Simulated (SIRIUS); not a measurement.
## Energy of CsI along an even scaling of the cell

System: CsI (2 atoms in the cell).
Method: Kohn-Sham DFT of a periodic cell, PBE, dojo-sr-pbe-0.4.1-standard, no spin polarisation (SIRIUS 7.10.0).

The 7 runs differ only in the geometry, by an even scaling of the cell at fixed fractional positions. The structure derives from a Materials Project entry.

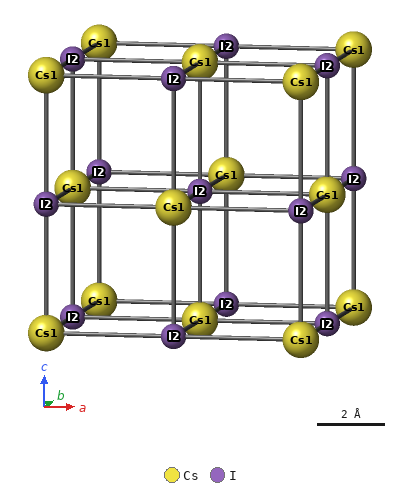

Figure 1. The structure of run 4 (ball-and-stick view of the cell 4 times as large as that of the calculation, set on its symmetry axes, seen slightly off an axis; atoms are numbered from 1 in the order of the input).

### Input of run 4
```
{
  "control": {
    "processing_unit": "cpu",
    "verbosity": 2,
    "num_bands_to_print": 15,
    "print_forces": true,
    "print_stress": true
  },
  "parameters": {
    "electronic_structure_method": "pseudopotential",
    "xc_functionals": ["XC_GGA_X_PBE", "XC_GGA_C_PBE"],
    "gk_cutoff": 8.4,
    "pw_cutoff": 16.8,
    "ngridk": [6, 6, 6],
    "shiftk": [0, 0, 0],
    "smearing": "fermi_dirac",
    "smearing_width": 0.0018374661,
    "num_bands": 15,
    "num_mag_dims": 0,
    "num_dft_iter": 100,
    "energy_tol": 1e-08,
    "density_tol": 1e-06
  },
  "iterative_solver": {
    "type": "davidson",
    "min_tolerance": 1e-09,
    "tolerance_scale": [0.1, 0.25]
  },
  "mixer": {
    "type": "anderson",
    "beta": 0.7,
    "max_history": 8
  },
  "settings": {
    "tol_ne": 1e-10,
    "pseudo_grid_cutoff": 6.5
  },
  "unit_cell": {
    "lattice_vectors": [
      [0.0, 0.707106781187, 0.707106781187],
      [0.707106781187, 0.0, 0.707106781187],
      [0.707106781187, 0.707106781187, 0.0]
    ],
    "lattice_vectors_scale": 10.4362371526,
    "atom_coordinate_units": "lattice",
    "atom_types": ["Cs", "I"],
    "atom_files": {
      "Cs": "Cs.json",
      "I": "I.json"
    },
    "atoms": {
      "Cs": [
        [0.0, 0.0, 0.0]
      ],
      "I": [
        [0.5, 0.5, 0.5]
      ]
    }
  }
}
```

Command:
```bash
upf_to_json Cs.upf
upf_to_json I.upf
OMP_NUM_THREADS=1 sirius.scf --input=sirius.json --output=out.json --task=0
```

Lattice vectors (Å) and fractional positions of run 4:
```
   0.000000    3.905081    3.905081
   3.905081    0.000000    3.905081
   3.905081    3.905081    0.000000
Cs  0.000000  0.000000  0.000000
I   0.500000  0.500000  0.500000
```

Run 2 has the same physical settings and fractional positions; its lattice vectors (Å) are:
```
   0.000000    3.852303    3.852303
   3.852303    0.000000    3.852303
   3.852303    3.852303    0.000000
```

### Results, with one run withheld

```csv
run,volume per atom (Å³),"free energy per atom, from the lowest run given (meV)",pressure (GPa),gap on the mesh (eV)
1,55.978,10.38,0.79,4.03
2,57.169,?,?,?
3,58.360,2.16,0.33,3.94
4,59.551,0.41,0.14,3.90
5,60.742,0.00,−0.03,3.86
6,61.933,0.77,−0.18,3.82
7,63.124,2.59,−0.31,3.78
```

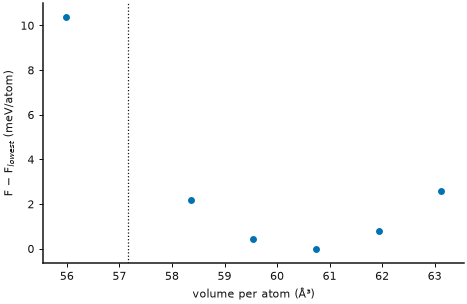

Figure 2. Free energy per atom of the runs given; the dotted line marks run 2.

What should run 2 give?

A cubic polynomial in V^(−2/3) (the Birch–Murnaghan form), fitted to the 6 runs given, misses them by under 0.01 meV per atom. With x = V^(−2/3) − 0.06534 Å⁻², it reads F = 0.17451 + 805.75 x + 8.4477e+05 x² + 7.5683e+06 x³ (meV per atom). At run 2 it gives 5.42 meV per atom, and the run itself gives 5.42. The slope of the fit gives a pressure −dF/dV of 0.55 GPa there, and the run prints 0.55 GPa. The fit has its minimum at 60.539 Å³ per atom, where V d²F/dV² gives 8.25 GPa: the bulk modulus at this level, since symmetry fixes the shape and the positions. The gap on the mesh goes, without turning, from 4.03 eV in run 1 to 3.78 eV in run 7; run 2 has 3.99 eV. These are gaps of this functional on this mesh, which can miss the band edges; they aren't the measured gap.

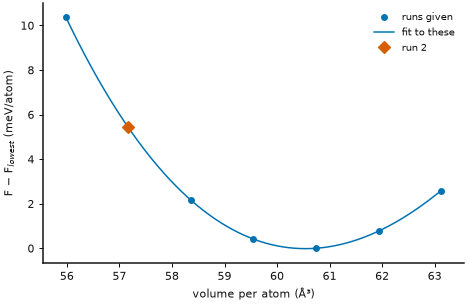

Figure 3. The fit and the withheld run.

### Some lines of the output (run 2)
```
[...]
[find] band gap (eV)                  :       3.98876273
[find] Efermi                         :       0.13482937
[find] Total energy                   :     -36.42914838 (Ha),     -72.85829676 (Ry)
[find] Free energy (E-TS)             :     -36.42914838 (Ha),     -72.85829676 (Ry)
[find] band gap (eV)                  :       3.98875054
[find] Efermi                         :       0.13483290
[find] Total energy                   :     -36.42914842 (Ha),     -72.85829683 (Ry)
[find] Free energy (E-TS)             :     -36.42914842 (Ha),     -72.85829683 (Ry)
[find] band gap (eV)                  :       3.98869152
[find] Efermi                         :       0.13482866
[find] Total energy                   :     -36.42914842 (Ha),     -72.85829685 (Ry)
[find] Free energy (E-TS)             :     -36.42914842 (Ha),     -72.85829685 (Ry)
[find] band gap (eV)                  :       3.98870303
[find] Efermi                         :       0.13482918
```

Time and hardware: 7 timed runs behind this (PBE single point; inputs of 2 atoms) needed 52 to 59 s of wall time each (median 53 s), on one thread of Arm Neoverse V2. The hosts were shared with other jobs.
